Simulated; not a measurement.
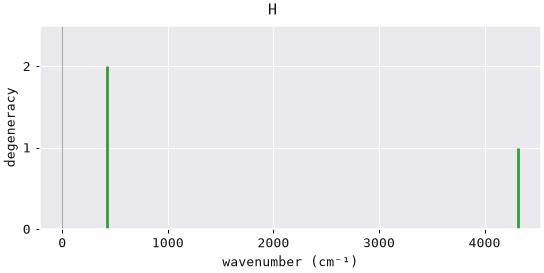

The figure shows the zone-centre optical phonon frequencies (the three acoustic modes are left out) for H, space group I4/mmm (No. 139).

Starting cell:
```
H
1.0
    -1.04329    1.04329    1.48800
     1.04329   -1.04329    1.48800
     1.04329    1.04329   -1.48800
H
2
Direct
  0.87639 0.87639 0.00000
  0.12361 0.12361 0.00000
```

Calculation: infrared-active and silent optical phonons at the zone centre of an insulator with atoms at rest in the given cell, intensity summed over the level, zero macroscopic field, imaginary frequencies are negative; PAW. Level: PBE, no spin polarisation.

wave cutoff 420 eV; k mesh 8×8×8; occupations fixed; pressure 42 GPa.

> Is the structure dynamically stable by these modes?

No frequency is imaginary, so the structure is stable to these displacements (zone-boundary modes weren't tested here).

> Where does the highest mode lie?

The highest mode lies at 4320.1 cm⁻¹.

Keep in mind: coarse k mesh; response not fully shown to be converged on the k mesh; weakly bound, no dispersion correction.

The computed values:

```json
{"frequency (cm⁻¹)": "423.5", "degeneracy": "2"}
{"frequency (cm⁻¹)": "4320.1", "degeneracy": "1"}
```

Cost: the PBE phonon run behind this took 24 s of wall time on one thread (processor not recorded). The program was a development build.
